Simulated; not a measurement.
# Ni2P: one candidate structure

Aim: relax Ni2P from this start, structure reported for this formula (P-62m, No. 189), and see where it ends.

Computed with an electronic-structure code (DFT PBE, scalar-relativistic, plane waves, PAW, unless a step's input says otherwise).

## 1. The starting structure

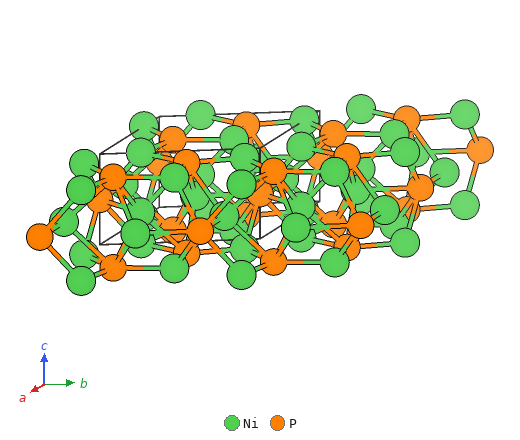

The starting structure, seen slightly off an axis (nickel green, phosphorus orange). 2×2×1 cells are drawn. Atoms on the faces are drawn again on the opposite ones.

Structure file:

```cif
data_structure
_symmetry_space_group_name_H-M 'P 1'
_symmetry_Int_Tables_number 1
_cell_length_a 5.8590
_cell_length_b 5.8590
_cell_length_c 3.3820
_cell_angle_alpha 90.000
_cell_angle_beta 90.000
_cell_angle_gamma 120.000
_cell_volume 100.54
loop_
_atom_site_label
_atom_site_type_symbol
_atom_site_fract_x
_atom_site_fract_y
_atom_site_fract_z
_atom_site_occupancy
Ni1 Ni 0.25755 0.00000 0.00000 1
Ni2 Ni 0.74245 0.74245 0.00000 1
Ni3 Ni 0.00000 0.25755 0.00000 1
Ni4 Ni 0.59575 0.00000 0.50000 1
Ni5 Ni 0.40425 0.40425 0.50000 1
Ni6 Ni 0.00000 0.59575 0.50000 1
P1 P 0.33333 0.66667 0.00000 1
P2 P 0.66667 0.33333 0.00000 1
P3 P 0.00000 0.00000 0.50000 1
```

## 2. Quick check of gap, pressure and forces

input.yaml reads:

```yaml
crystal:
  lattice:
    - [5.8589987699, 0.0, 0.0]
    - [-2.929499385, 5.0740417755, 0.0]
    - [0.0, 0.0, 3.382]
  atoms:
    - { symbol: Ni, position: [0.25755, 0.0, 0.0], spin: 2.0 }
    - { symbol: Ni, position: [0.74245, 0.74245, 0.0], spin: 2.0 }
    - { symbol: Ni, position: [0.0, 0.25755, 0.0], spin: 2.0 }
    - { symbol: Ni, position: [0.59575, 0.0, 0.5], spin: 2.0 }
    - { symbol: Ni, position: [0.40425, 0.40425, 0.5], spin: 2.0 }
    - { symbol: Ni, position: [0.0, 0.59575, 0.5], spin: 2.0 }
    - { symbol: P, position: [0.3333333333, 0.6666666667, 0.0] }
    - { symbol: P, position: [0.6666666667, 0.3333333333, 0.0] }
    - { symbol: P, position: [0.0, 0.0, 0.5] }
basis:
  ecutwfc: 420
kpoints:
  mp_grid: { grid: [6, 6, 6] }
hamiltonian:
  xc: pbe
scf:
  occupations: { method: gaussian, width: 0.1 }
  lower_state_search: "off"
output:
  forces: true
  stress: true
  eigenvalues: true
  populations: true
magnetization:
  spin_polarized: true
```

Started as:

```sh
> dft run input.yaml --threads 4 --pin off --max-ram 10240MiB --backend cpu --events-out ev --progress --plain --runs-dir out
```

The program printed (excerpt; [...] marks lines left out):

```text
Warning: RAYON_NUM_THREADS=4 ignored (pool sized by the plan → 4); use --threads N
[...]
Pseudopotentials: kind: paw
Pseudopotential: Ni, paw, valence charge 18, recommended cutoff 420 eV (normal), Ni.paw
Pseudopotential: P, paw, valence charge 5, recommended cutoff 420 eV (normal), P.paw
Functional definition: PBE
[...]
Crystal: 9 atoms, lattice volume = 100.543 Å³
Basis set: ecut = 420 eV, 1931 PW (Γ), exchange–correlation on 80×80×48 points (8 copies of the dense FFT grid, shifted against one another)
Bands: 81, of which v1, the nominal top of the filled ones, is band 62 counted from 1 (61 counted from 0)
Symmetry: 12 space group operations
Space group: P-62m (ITA 189), of the structure as read, at distance tolerance 4.6e-5 Å
Magnetic group: BNS 189.221 (UNI 1451), of the structure as read, at distance tolerance 4.6e-5 Å
k-points: 28 of 216 (time reversal used)
[...]
WARN: the starting moments were not kept: the SCF closed with an absolute magnetisation of 5.0e-6 μB, where they sum to 12 μB in size (6 sites). That is at most 0.1 of that sum. Measured as dr2_m measures the in/out step, that magnetisation stands 1.0e-11 eV from none, at or under the [...]
  atom   4  Ni     0.12300638     0.00000000     0.00000000
  atom   5  Ni    -0.06150319    -0.10652665     0.00000000
  atom   6  Ni    -0.06150319     0.10652665     0.00000000
  atom   7  P     -0.00000000    -0.00000000     0.00000000
  atom   8  P     -0.00000000     0.00000000     0.00000000
[...]
--- Stress (GPa, compression-positive) ---
        0.275441       0.000000       0.000000
        0.000000       0.275441      -0.000000
        0.000000      -0.000000       0.469595
  P = ⅓ Tr σ = 0.3402 GPa (3.402 kbar)
--- Band table (eV; the first three rows and the last of 56) ---
[...]
--- Löwdin populations: 9 sites ---
  site symbol       q [e]    m [muB]
     0     Ni     17.5632     0.0000
     1     Ni     17.5632     0.0000
     2     Ni     17.5632     0.0000
     3     Ni     17.5247     0.0000
     4     Ni     17.5247     0.0000
     5     Ni     17.5247     0.0000
     6      P      5.3897    -0.0000
     7      P      5.3897    -0.0000
     8      P      5.3480    -0.0000
  spilling = 0.013082 (of n_electrons = 123.000000)
```

Run time: 11 s. Hardware: 4 threads of Intel Xeon 6975P-C (Granite Rapids), shared host; peak memory 0.72 GiB.

Per atom:

```
atom  Löwdin electrons
 Ni1             17.56
 Ni2             17.56
 Ni3             17.56
 Ni4             17.52
 Ni5             17.52
 Ni6             17.52
  P7              5.39
  P8              5.39
  P9              5.35
```

The Löwdin counts miss 1.61 of the 123 electrons, which the atomic orbitals do not span, so they are no charges.

Read-out: pressure 0.3 GPa, largest force 0.12 eV/Å, gap on this mesh none (metal). The gap decides the next run's mesh: 6×6×12 points.

(Continued in part 2 of 2.)
